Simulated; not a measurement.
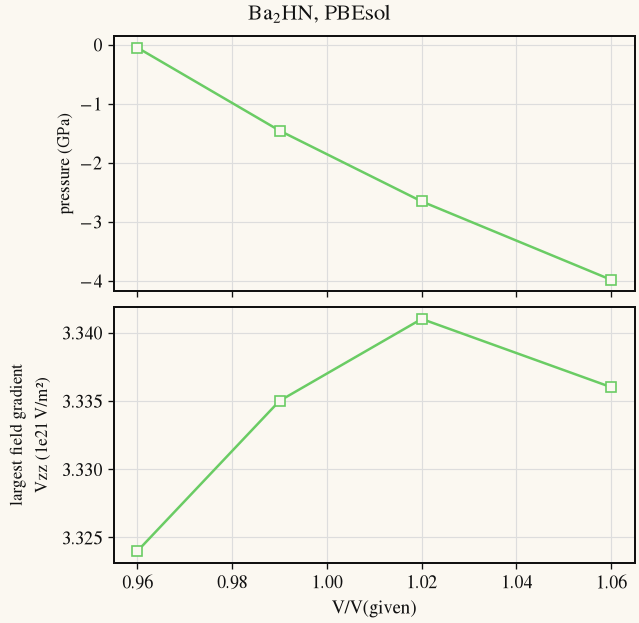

Plotted: pressure and largest field gradient Vzz against V/V(given) for Ba₂HN, space group R-3m (No. 166).

Cell as given: a = 7.216 Å, b = 7.216 Å, c = 7.216 Å, α = 32.40°, β = 32.40°, γ = 32.40°; 4 atoms.

Computed with an electronic-structure code: periodic Kohn-Sham DFT of a crystal at fixed atoms, scaled to the stated factor times the given cell; pressure positive in compression. Level: PBEsol.

method frozen-core PAW; relativity scalar; k mesh 9×9×9; occupations Fermi–Dirac; smearing width 0.01 eV; wave cutoff 420 eV; PAW set soft_2.

V(given) is 23.97 Å³/atom.

How does the pressure vary with V/V(given)?

It falls from −0.053 GPa at V/V(given) 0.96 to −3.988 GPa at 1.06.

Read off the course of the largest field gradient Vzz.

It goes from 3.324 1e21 V/m² at V/V(given) 0.96 to 3.336 1e21 V/m² at 1.06, not monotonically, with a high of 3.341 1e21 V/m² at 1.02.

Limits of the calculation: PAW files made with PBE; field gradient without spin-orbit coupling on heavy atoms; no spin-orbit coupling on heavy atoms; the volumes run don't bracket the minimum of the energy, so any equilibrium value is extrapolated; the atomic fractions, and in a volume scan the shape, are frozen while scaling, which makes layered, chain and framework solids too stiff.

The computed values:

```csv
V/V(given),pressure (GPa),largest field gradient Vzz (1e21 V/m²)
0.96,-0.053,3.324
0.99,-1.459,3.335
1.02,-2.659,3.341
1.06,-3.988,3.336
```

Run times: 4 timed runs behind this (inputs of 4 atoms) took 12 to 15 s of wall time each, on one thread of Arm Neoverse V1. Launch command: `dft run input.yaml --threads 1 --pin off --max-ram 4096MiB --backend cpu --events-out ev --progress --plain --runs-dir out`. The hosts were shared with other jobs. The program was a development build.
